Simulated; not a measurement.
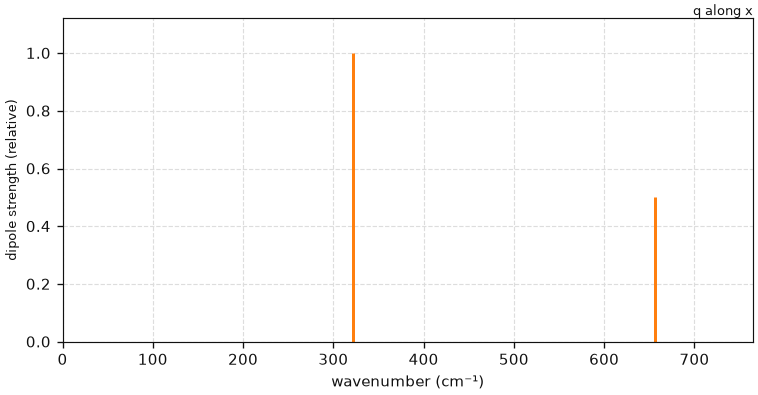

The figure shows the polar optical modes, transverse and longitudinal, approaching the zone centre along x. The spectrum is scaled to its strongest line.

How it was computed, with an electronic-structure code: optical phonons of an insulator on the approach to the zone centre along x, y and z with the field of polar modes, imaginary frequencies are negative; plane waves with PAW datasets. Level: LDA, no spin polarisation.

Q: For which of these solids was it computed?
A. LiF, Fm-3m (No. 225), 7.6 Å³/atom
B. CaSe, Fm-3m (No. 225), 23.9 Å³/atom
C. LiH, Fm-3m (No. 225), 7.7 Å³/atom
D. AgCl, Fm-3m (No. 225), 18.9 Å³/atom

A: A, LiF: strongest line at 321.6, highest clear line at 656.2 cm⁻¹. The others give: LiH, strongest line at 619.0, highest clear line at 1078.4 cm⁻¹; CaSe, strongest line at 198.2, highest clear line at 272.7 cm⁻¹; AgCl, strongest line at 136.5, highest clear line at 187.0 cm⁻¹.

For AgCl, limits of the calculation: a crossing between the sampled k points may be missed.

For LiH, limits of the calculation: response not fully shown to be converged on the k mesh.

Cost: 4 timed runs behind this (LDA phonon) took 9.2 s to 2.1 min of wall time each, on one thread (processor not recorded). Launch command: `dft run input.yaml --threads 1 --pin off --max-ram 1228MiB --backend cpu --events-out ev --progress --plain --runs-dir out`. The program was a development build.
